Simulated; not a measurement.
## Geometry relaxation, with input and output: Si

System: Si (P-1, 2 atoms in the cell).
Method: DFT r2SCAN, scalar-relativistic, plane waves, PAW, no spin polarisation.

The structure derives from an entry of the Crystallography Open Database. It belongs to a series of runs on one base structure; here: atom 1 moved 0.30 A; relaxed back.

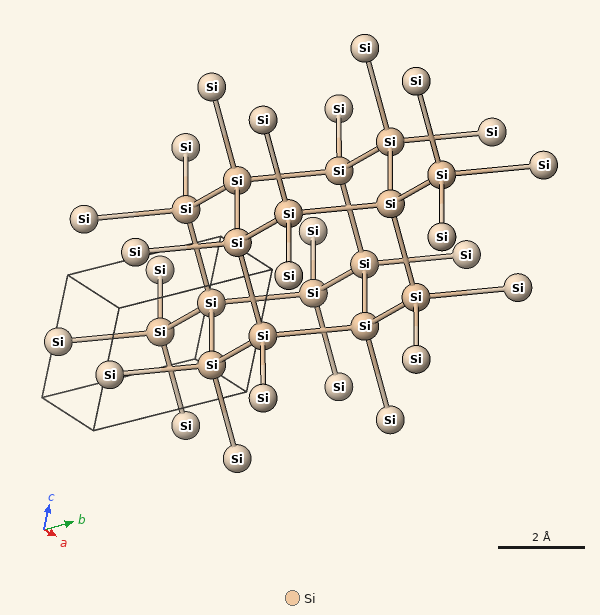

Fig. 1: The input geometry (ball-and-stick view of the cell of the calculation, repeated 2 × 2 × 2, seen slightly off an axis; neighbours outside the cell are drawn fainter). An atom can appear more than once, as a periodic image.

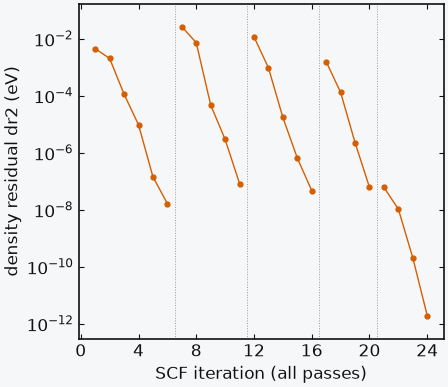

Fig. 2: Convergence of the self-consistent field: density residual dr2 against the SCF iteration. The dotted lines part the SCF passes of the relaxation: geometry steps, rejected trials and re-solves on a re-selected basis. The 5 passes take 4 to 6 iterations each, 24 in all.

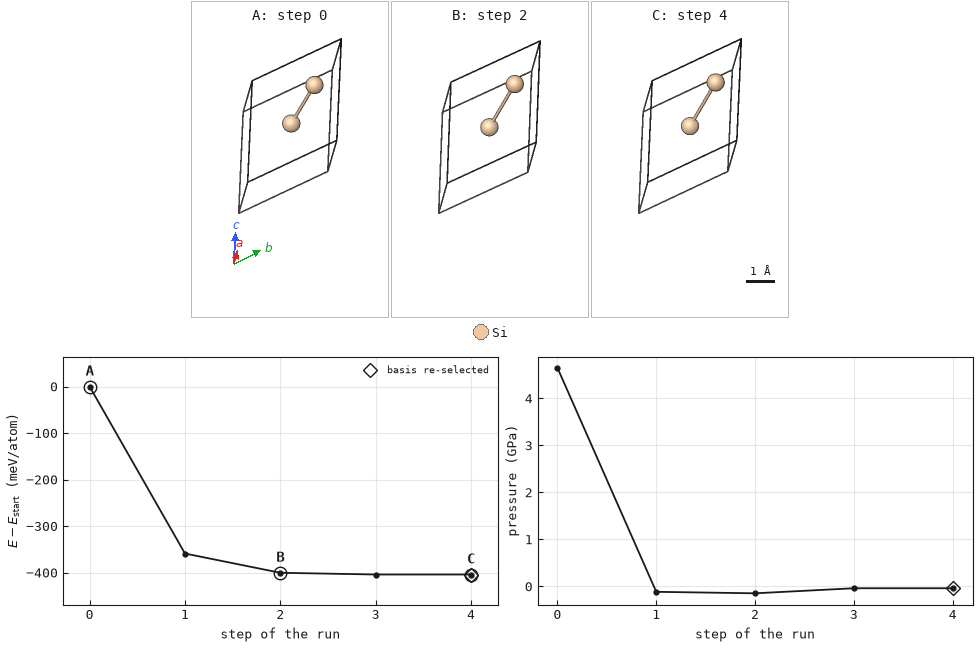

Fig. 3: Frames of the relaxation (ball-and-stick view of the cell of the calculation, seen at an oblique angle) above the curves, on which the letters mark them (the first geometry is step 0 here and step 1 in the log).

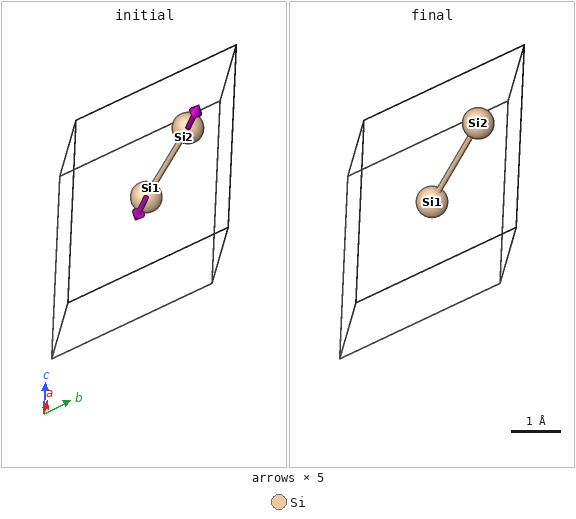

Fig. 4: Before (left) and after (right) the relaxation, at one scale (ball-and-stick view of the cell of the calculation, seen at an oblique angle). The pink arrows give the displacements, magnified 5 times. The largest moves, 0.15 Å, are those of Si1 and Si2. The lattice vectors keep their values. Among the contacts that change: Si1–Si2 2.060 → 2.357 Å. Among the angles that change: Si2–Si1–Si2 101.5° → 109.5°, Si2–Si1–Si2 117.1° → 109.5°, Si2–Si1–Si2 102.1° → 109.5°. The space group (tolerance 0.01 Å) goes from P-1 (No. 2) to Fd-3m (No. 227). Over 3 geometry steps the energy falls by 404 meV per atom. Largest force component: 3.6 eV/Å at the start, 0.0017 eV/Å at the end. Pressure: 4.65 GPa at the start and −0.04 GPa at the end. A last SCF at the same geometry on a re-selected plane-wave basis shifts the energy by next to nothing (0.0 meV per atom). (Atoms are counted from 1 in the order of the input.)

These pictures come from the run below.

### Input file
```yaml
crystal:
  lattice:
    - [0.0, 2.7221053415, 2.7221053415]
    - [2.7221053415, 0.0, 2.7221053415]
    - [2.7221053415, 2.7221053415, 0.0]
  atoms:
    - { symbol: Si, position: [0.5213808979, 0.5111808634, 0.5147369126] }
    - { symbol: Si, position: [0.7286191021, 0.7388191366, 0.7352630874] }
basis:
  ecutwfc: 500
kpoints:
  mp_grid: { grid: [8, 8, 8] }
hamiltonian:
  xc: r2scan
scf:
  occupations: { method: gaussian, width: 0.05 }
output:
  forces: true
  stress: true
  eigenvalues: true
relax:
  adjacent_minimum: "off"
  f_tol: 0.01
  max_steps: 80
  cell: { stress_tol: 0.1 }
```

Launch command:
```bash
dft run input.yaml --threads 2 --pin off --max-ram 5120MiB --backend cpu --events-out ev --progress --plain --runs-dir out
```

### The program's output
```
Engine: dft, x86_64-unknown-linux-gnu
Pseudopotentials: kind: paw
Pseudopotential: Si, paw, valence charge 4, recommended cutoff 500 eV (meta_gga), Si.paw
Functional definition: r2SCAN
  parameter k0 = 0.174
  parameter k1 = 0.065
  parameter a1 = 4.9479
  exchange = r2scan_x(k0 = k0, k1 = k1, a1 = a1)
  correlation = r2scan_c
Crystal: 2 atoms, lattice volume = 40.341 Å³
Basis set: ecut = 500 eV, 965 PW (Γ), exchange–correlation on 120×120×120 points (64 copies of the dense FFT grid, shifted against one another)
Bands: 8, of which v1, the nominal top of the filled ones, is band 4 counted from 1 (3 counted from 0)
Symmetry: 2 space group operations
Space group: P-1 (ITA 2), of the structure as read, at distance tolerance 3.4e-5 Å
k-points: 260 of 512
Non-local potential: Si, projectors of the file, l = 0: 2, l = 1: 2, l = 2: 2
PAW form: soft (Blöchl's): semilocal exchange-correlation on the pseudo side does not see the compensation charge
PAW frozen core: Si, regenerated for the run's functional (the file was generated under x = pbe(κ = 0.804, μ = 0.2195149727645171), c = pbe(β = 0.06672455060314922))
PAW one-centre angular grid: Si, 302 points (default); XC on 160 Gauss nodes
Initial density: superposition of atomic densities (neutral atoms: chi_scale 0, normalization atom), corrected by the library's trained network
Initial wavefunctions: pseudopotential atomic-orbital guess
Functional: x = r2scan, c = r2scan; τ floored in thin density (d = 2e-4 eV/Å³)
SCF iter   1: F=—  HF=-1277.310132 eV  |F-HF|=—  |Δ(HF+E_count)|=         —  Δρ=3.58e-3  dr2=4.44e-3  dr2_τ=1.37e-2  ethr=1.77e-3  ⟨swp⟩=6.0  Hψ=19629  notcnv=0
preconditioner: auto → none  [metal: Δε(μ)=0.007 eV  Ē_g=9.993 eV  σ=0.050 eV  W_gap=0.08  n_scr=8 (ndim 8)  ℏωp=16.5 eV  f_vac=0.000  D(μ)=0.81/eV (n_scr^D=0)  sad-step TF]
SCF iter   2: F=—  HF=-1277.322637 eV  |F-HF|=—  |Δ(HF+E_count)|=   1.25e-2  Δρ=2.49e-3  dr2=2.03e-3  dr2_τ=1.21e-5  ethr=5.54e-5  ⟨swp⟩=2.0  Hψ=6229  notcnv=0  defer=2
SCF iter   3: F=—  HF=-1277.322284 eV  |F-HF|=—  |Δ(HF+E_count)|=   3.53e-4  Δρ=5.54e-4  dr2=1.13e-4  dr2_τ=2.59e-6  ethr=2.54e-5  ⟨swp⟩=2.0  Hψ=3094  notcnv=0  defer=2
SCF iter   4: F=—  HF=-1277.322296 eV  |F-HF|=—  |Δ(HF+E_count)|=   1.16e-5  Δρ=2.04e-4  dr2=9.53e-6  dr2_τ=1.86e-7  ethr=1.42e-6  ⟨swp⟩=2.1  Hψ=2989  notcnv=0  defer=2
SCF iter   5: F=—  HF=-1277.322307 eV  |F-HF|=—  |Δ(HF+E_count)|=   1.06e-5  Δρ=2.22e-5  dr2=1.42e-7  dr2_τ=2.31e-9  ethr=1.19e-7  ⟨swp⟩=2.3  Hψ=3173  notcnv=0  defer=2
SCF iter   6: F=-1277.322307 eV  HF=-1277.322307 eV  |F-HF|=5.00e-9  |Δ(HF+E_count)|=   2.29e-7  Δρ=8.17e-6  dr2=1.62e-8  dr2_τ=2.86e-10  ethr=1.25e-9  ⟨swp⟩=5.7  Hψ=11225  notcnv=0
SCF 1 converged in 6 iterations: F = -1277.322307 eV  dr2 = 1.62e-8
  greatest PAW one-centre occupation: 0.654 electrons in one spin orbital (limit 2), on the Si atom at site 1 (counted from 0), in its partial waves of l = 0
relax step   1: F+E_penalty+E_count = -1277.32230686 eV  Δ(F+E_penalty+E_count) = +0.000e0 eV  max|allowed force component| = 3.582e0 eV/Å  Δτ_max = 0.0000 Å  P = +4.652 GPa  Ω = 40.341 Å³  (6 SCF iters, dr2 threshold 1.00e-7 eV, accepted)
Crystal: 2 atoms, lattice volume = 40.553 Å³
Basis set: ecut = 500 eV, 1025 PW (Γ), exchange–correlation on 120×120×120 points (64 copies of the dense FFT grid, shifted against one another)
Initial density: handed on by an earlier stage of this run
Initial wavefunctions: those handed on with the density
iter 1 solved again at ethr=3.27e-4 eV; its pass at ethr=3.10e-3 eV (dr2=2.62e-2 eV) is discarded
SCF iter   1: F=—  HF=-1278.013256 eV  |F-HF|=—  |Δ(HF+E_count)|=         —  Δρ=1.05e-2  dr2=2.64e-2  dr2_τ=5.35e-3  ethr=3.27e-4  ⟨swp⟩=1.0  Hψ=22599  notcnv=0
preconditioner: auto → none  [insulator: Δε(μ)=0.374 eV  Ē_g=9.977 eV  σ=0.050 eV  W_gap=1.00  n_scr=6 (ndim 8)  ℏωp=16.5 eV  f_vac=0.000  D(μ)=0.00/eV (n_scr^D=0)  ε∞_Penn≈3.7]
SCF iter   2: F=—  HF=-1278.037014 eV  |F-HF|=—  |Δ(HF+E_count)|=   2.38e-2  Δρ=5.59e-3  dr2=7.22e-3  dr2_τ=3.49e-5  ethr=3.27e-4  ⟨swp⟩=3.0  Hψ=4130  notcnv=0
SCF iter   3: F=—  HF=-1278.039891 eV  |F-HF|=—  |Δ(HF+E_count)|=   2.88e-3  Δρ=2.97e-4  dr2=4.71e-5  dr2_τ=1.32e-6  ethr=9.03e-5  ⟨swp⟩=3.0  Hψ=4146  notcnv=0
SCF iter   4: F=—  HF=-1278.039899 eV  |F-HF|=—  |Δ(HF+E_count)|=   7.92e-6  Δρ=9.00e-5  dr2=2.91e-6  dr2_τ=4.27e-8  ethr=5.89e-7  ⟨swp⟩=2.2  Hψ=3121  notcnv=0
SCF iter   5: F=-1278.039901 eV  HF=-1278.039901 eV  |F-HF|=3.75e-8  |Δ(HF+E_count)|=   1.78e-6  Δρ=1.45e-5  dr2=8.24e-8  dr2_τ=1.33e-9  ethr=2.50e-9  ⟨swp⟩=7.1  Hψ=13449  notcnv=0
SCF 2 converged in 5 iterations: F = -1278.039901 eV  dr2 = 8.24e-8
  greatest PAW one-centre occupation: 0.644 electrons in one spin orbital (limit 2), on the Si atom at site 1 (counted from 0), in its partial waves of l = 0
relax step   2: F+E_penalty+E_count = -1278.03990120 eV  Δ(F+E_penalty+E_count) = -7.176e-1 eV  max|allowed force component| = 3.346e-1 eV/Å  Δτ_max = 0.1658 Å  P = -0.114 GPa  Ω = 40.553 Å³  energy of the carried Pulay correction = -1.061e-5 eV  (5 SCF iters, dr2 threshold 2.00e-7 eV, accepted)
Crystal: 2 atoms, lattice volume = 40.426 Å³
Basis set: ecut = 500 eV, 1005 PW (Γ), exchange–correlation on 120×120×120 points (64 copies of the dense FFT grid, shifted against one another)
iter 1 solved again at ethr=1.41e-4 eV; its pass at ethr=3.10e-3 eV (dr2=1.13e-2 eV) is discarded
SCF iter   1: F=—  HF=-1278.124702 eV  |F-HF|=—  |Δ(HF+E_count)|=         —  Δρ=4.46e-3  dr2=1.16e-2  dr2_τ=4.27e-4  ethr=1.41e-4  ⟨swp⟩=1.0  Hψ=21635  notcnv=0
preconditioner: auto → none  [insulator: Δε(μ)=0.679 eV  Ē_g=10.022 eV  σ=0.050 eV  W_gap=1.00  n_scr=8 (ndim 8)  ℏωp=16.5 eV  f_vac=0.000  D(μ)=0.00/eV (n_scr^D=0)  ε∞_Penn≈3.7]
SCF iter   2: F=—  HF=-1278.122723 eV  |F-HF|=—  |Δ(HF+E_count)|=   1.98e-3  Δρ=1.49e-3  dr2=9.50e-4  dr2_τ=1.64e-6  ethr=1.41e-4  ⟨swp⟩=3.0  Hψ=4119  notcnv=0
SCF iter   3: F=—  HF=-1278.122646 eV  |F-HF|=—  |Δ(HF+E_count)|=   7.73e-5  Δρ=3.00e-4  dr2=1.72e-5  dr2_τ=1.58e-7  ethr=1.19e-5  ⟨swp⟩=2.8  Hψ=3156  notcnv=0
SCF iter   4: F=—  HF=-1278.122671 eV  |F-HF|=—  |Δ(HF+E_count)|=   2.52e-5  Δρ=3.32e-5  dr2=6.46e-7  dr2_τ=8.43e-9  ethr=2.15e-7  ⟨swp⟩=2.0  Hψ=3120  notcnv=0
SCF iter   5: F=-1278.122671 eV  HF=-1278.122671 eV  |F-HF|=2.43e-8  |Δ(HF+E_count)|=   1.54e-7  Δρ=9.01e-6  dr2=4.64e-8  dr2_τ=4.13e-10  ethr=2.50e-9  ⟨swp⟩=6.4  Hψ=12469  notcnv=0
SCF 3 converged in 5 iterations: F = -1278.122671 eV  dr2 = 4.64e-8
  greatest PAW one-centre occupation: 0.643 electrons in one spin orbital (limit 2), on the Si atom at site 1 (counted from 0), in its partial waves of l = 0
relax step   3: F+E_penalty+E_count = -1278.12267148 eV  Δ(F+E_penalty+E_count) = -8.277e-2 eV  max|allowed force component| = 1.358e-1 eV/Å  Δτ_max = 0.0156 Å  P = -0.146 GPa  Ω = 40.426 Å³  energy of the carried Pulay correction = -4.240e-6 eV  (5 SCF iters, dr2 threshold 2.00e-7 eV, accepted)
Crystal: 2 atoms, lattice volume = 40.360 Å³
iter 1 solved again at ethr=1.58e-5 eV; its pass at ethr=3.10e-3 eV (dr2=1.26e-3 eV) is discarded
SCF iter   1: F=—  HF=-1278.130331 eV  |F-HF|=—  |Δ(HF+E_count)|=         —  Δρ=1.67e-3  dr2=1.57e-3  dr2_τ=8.61e-5  ethr=1.58e-5  ⟨swp⟩=2.2  Hψ=20101  notcnv=0
preconditioner: auto → none  [insulator: Δε(μ)=0.780 eV  Ē_g=10.033 eV  σ=0.050 eV  W_gap=1.00  n_scr=8 (ndim 8)  ℏωp=16.5 eV  f_vac=0.000  D(μ)=0.00/eV (n_scr^D=0)  ε∞_Penn≈3.7]
SCF iter   2: F=—  HF=-1278.130082 eV  |F-HF|=—  |Δ(HF+E_count)|=   2.49e-4  Δρ=5.71e-4  dr2=1.30e-4  dr2_τ=2.38e-7  ethr=1.58e-5  ⟨swp⟩=2.1  Hψ=3094  notcnv=0
SCF iter   3: F=—  HF=-1278.130070 eV  |F-HF|=—  |Δ(HF+E_count)|=   1.26e-5  Δρ=1.06e-4  dr2=2.24e-6  dr2_τ=3.01e-8  ethr=1.63e-6  ⟨swp⟩=2.7  Hψ=3153  notcnv=0
SCF iter   4: F=-1278.130073 eV  HF=-1278.130073 eV  |F-HF|=3.45e-8  |Δ(HF+E_count)|=   3.14e-6  Δρ=1.19e-5  dr2=6.06e-8  dr2_τ=1.08e-9  ethr=2.50e-9  ⟨swp⟩=7.1  Hψ=13476  notcnv=0
SCF 4 converged in 4 iterations: F = -1278.130073 eV  dr2 = 6.06e-8
relax step   4: F+E_penalty+E_count = -1278.13007285 eV  Δ(F+E_penalty+E_count) = -7.401e-3 eV  max|allowed force component| = 1.693e-3 eV/Å  Δτ_max = 0.0013 Å  P = -0.038 GPa  Ω = 40.360 Å³  energy of the carried Pulay correction = -9.697e-7 eV  (4 SCF iters, dr2 threshold 2.00e-7 eV, accepted)
Initial wavefunctions: pseudopotential atomic-orbital guess (no wavefunctions were taken with the density)
iter 1 solved again at ethr=9.50e-8 eV; its pass at ethr=3.10e-3 eV (dr2=7.60e-6 eV) is discarded
SCF iter   1: F=—  HF=-1278.130075 eV  |F-HF|=—  |Δ(HF+E_count)|=         —  Δρ=1.19e-5  dr2=6.04e-8  dr2_τ=1.10e-9  ethr=9.50e-8  ⟨swp⟩=3.0  Hψ=25435  notcnv=0
preconditioner: auto → none  [insulator: Δε(μ)=0.810 eV  Ē_g=10.033 eV  σ=0.050 eV  W_gap=1.00  n_scr=8 (ndim 8)  ℏωp=16.5 eV  f_vac=0.000  D(μ)=0.00/eV (n_scr^D=0)  ε∞_Penn≈3.7]
SCF iter   2: F=—  HF=-1278.130074 eV  |F-HF|=—  |Δ(HF+E_count)|=   5.04e-7  Δρ=5.39e-6  dr2=1.04e-8  dr2_τ=6.71e-11  ethr=7.55e-10  ⟨swp⟩=2.6  Hψ=3133  notcnv=0
SCF iter   3: F=—  HF=-1278.130074 eV  |F-HF|=—  |Δ(HF+E_count)|=   9.58e-9  Δρ=8.71e-7  dr2=2.03e-10  dr2_τ=4.40e-12  ethr=1.31e-10  ⟨swp⟩=2.8  Hψ=3145  notcnv=0
SCF iter   4: F=-1278.130074 eV  HF=-1278.130074 eV  |F-HF|=5.23e-12  |Δ(HF+E_count)|=  4.03e-10  Δρ=9.45e-8  dr2=1.90e-12  dr2_τ=3.26e-14  ethr=1.00e-12  ⟨swp⟩=5.4  Hψ=8945  notcnv=0
SCF 5 converged in 4 iterations: F = -1278.130074 eV  dr2 = 1.90e-12
relax step   5: F+E_penalty+E_count = -1278.13007405 eV  Δ(F+E_penalty+E_count) = -1.207e-6 eV  max|allowed force component| = 1.715e-3 eV/Å  Δτ_max = 0.0000 Å  P = -0.038 GPa  Ω = 40.360 Å³  stress off target by 5.98e-2 GPa  SCF on the basis re-selected at this cell (its energy is not comparable with the rows above)  (4 SCF iters)
basis re-selected at this cell: Δ(F+E_penalty+E_count) = -1.207e-6 eV, ΔP = -0.000 GPa vs the last step (what re-selecting the basis moved, of the pressure what is left beyond the Pulay correction that the steps carried, after the strain that the cell walked since its last selection, with what the two solves' SCF thresholds leave and, on support functions, any second-order correction that the steps lacked; it is no measure of the basis error at this ecutwfc). This SCF's stress stands 5.98e-2 GPa from its target on what of the cell is left free (relax.cell.stress_tol is 1.00e-1 GPa) and its largest allowed force component is 1.72e-3 eV/Å (relax.f_tol is 1.00e-2 eV/Å): within both
SCF converged after 4 iterations
Free energy (F): -1278.130074 eV
Harris-Foulkes:  -1278.130074 eV  (|F-HF|=5.23e-12)
Internal energy: -1278.130074 eV  (E = F + TS)
E sigma→0 (E₀):  -1278.130074 eV
Fermi energy:    6.476998 eV
--- Per-component energies (eV) ---
  E_band       = 6.399098
  E_kinetic    = 80.803526
  E_local      = -53.822747  (includes V_loc(G=0)·N_el)
  E_nonlocal   = 49.986690
  E_hartree    = 15.001481
  E_xc         = -103.003632
  E_vxc        = -99.475700  (∫ρ·V_xc dr)
  E_paw        = -1039.014295  (= ΣΔE_a)
  E_vpaw       = -4.987146  (= ΣTr[D̂ρ^β])
  E_aug_tail   = 0.000009  (compensation charges beyond the density's cutoff)
  E_vtau       = 3.891504  (kinetic-family band-sum trace: ∫τ·v_τ [+ j·A + Jᵃ·Aᵃ] dr)
  E_ewald      = -227.928240
  E_core_change = -0.152866  (= ΣΔE_core)
  E_smearing   = -0.000000  (= −TS)
  E_closure    = -0.000000  (closes the sum)
  Σ components = -1278.130074   (vs F -1278.130074, Δ=0.00e0)
--- Forces (eV/Å), atoms counted from 1 ---
  atom   1  Si    -0.00171527    -0.00064156    -0.00105212
  atom   2  Si     0.00171527     0.00064156     0.00105212
  max |Σ_I F_I| component: 0.00e0 eV/Å
--- Stress (GPa, compression-positive) ---
       -0.041194       0.017919       0.017792
        0.017919      -0.031945       0.020364
        0.017792       0.020364      -0.041863
  P = ⅓ Tr σ = -0.0383 GPa (-0.383 kbar)
--- Band table (eV; the first three rows and the last of 260) ---
  k-point 0: bands = ["-6.4074", "6.0714", "6.0722", "6.0733", "8.8096", "8.8100", "8.8139", "9.9537"]
  k-point 1: bands = ["-6.1940", "4.4346", "5.7681", "5.7689", "8.8399", "9.2568", "9.2605", "11.2700"]
  k-point 2: bands = ["-5.5715", "2.0099", "5.2707", "5.2711", "8.4011", "9.8080", "9.8111", "13.5547"]
  k-point 259: bands = ["-3.9729", "-1.1652", "4.8019", "4.8031", "7.9111", "9.6450", "9.6455", "14.3802"]
--- Relaxed structure (4 steps of the walk, 4 accepted, 1 SCFs on fresh bases) ---
  F+E_penalty+E_count = -1278.13007405 eV   max|allowed force component| = 1.715e-3 eV/Å   (the final SCF, on the basis selected at the relaxed cell)
  cell:  # Å, volume = 40.3602 Å³
    - [-0.0005203615315409216, 2.722114030892912, 2.7223680509363266]
    - [2.7223452934346297, -0.0005146920438138379, 2.7223623814485998]
    - [2.7223618294354335, 2.722124897405989, -0.0005312280446177959]
  atoms:
    - { symbol: Si, position: [0.4999879858294542, 0.5000027305465751, 0.4999957685102425] }
    - { symbol: Si, position: [0.7500120141705463, 0.7499972694534253, 0.7500042314897576] }
```

### Trajectory as extended XYZ (Å, eV, eV/Å), 5 frames, from step=1 to step=5
```
2
Lattice="0.0000 2.7221 2.7221 2.7221 0.0000 2.7221 2.7221 2.7221 0.0000" Properties=species:S:1:pos:R:3:forces:R:3 step=1 energy=-1277.32231 pressure_GPa=4.65
Si    2.7927    2.8204    2.8107   -3.3177  -3.5824  -3.4657
Si    4.0126    3.9848    3.9945    3.3177   3.5824   3.4657
2
Lattice="-0.1338 2.6476 2.6544 2.6677 -0.1428 2.6635 2.6661 2.6550 -0.1412" Properties=species:S:1:pos:R:3:forces:R:3 step=2 energy=-1278.03990 pressure_GPa=-0.11
Si    2.5885    2.5728    2.5802   -0.2732  -0.3346  -0.3189
Si    3.9116    3.8770    3.8906    0.2732   0.3346   0.3189
2
Lattice="-0.0360 2.7033 2.7048 2.7069 -0.0378 2.7066 2.7067 2.7050 -0.0376" Properties=species:S:1:pos:R:3:forces:R:3 step=3 energy=-1278.12267 pressure_GPa=-0.15
Si    2.6875    2.6854    2.6867   -0.1090  -0.1358  -0.1286
Si    4.0345    4.0278    4.0305    0.1090   0.1358   0.1286
2
Lattice="-0.0005 2.7221 2.7224 2.7223 -0.0005 2.7224 2.7224 2.7221 -0.0005" Properties=species:S:1:pos:R:3:forces:R:3 step=4 energy=-1278.13007 pressure_GPa=-0.04
Si    2.7221    2.7218    2.7221   -0.0017  -0.0006  -0.0010
Si    4.0831    4.0828    4.0832    0.0017   0.0006   0.0010
2
Lattice="-0.0005 2.7221 2.7224 2.7223 -0.0005 2.7224 2.7224 2.7221 -0.0005" Properties=species:S:1:pos:R:3:forces:R:3 step=5 energy=-1278.13007 pressure_GPa=-0.04
Si    2.7221    2.7218    2.7221   -0.0017  -0.0006  -0.0011
Si    4.0831    4.0828    4.0832    0.0017   0.0006   0.0011
```

### Results in brief

| quantity | value |
| --- | --- |
| outcome | converged |
| space group (tolerance 0.01 Å) | P-1 (2) → Fd-3m (227) |
| electrons treated | 8 |
| free energy | −1278.1301 eV |
| Fermi energy | 6.477 eV |
| gap on the k-point mesh | 0.81 eV |
| pressure | −0.04 GPa |
| final volume | 40.36 Å³ |
| largest force (length of the vector) at the end | 0.002 eV/Å |
| final cell | a = 3.850 Å, b = 3.850 Å, c = 3.850 Å, α = 60.01°, β = 60.02°, γ = 60.01° |
| hardware | 2 threads of AMD EPYC (Zen 5), 32 GiB of memory available, shared host |
| wall time | 14 s (CPU time 26 s) |
| peak memory | 0.61 GiB |
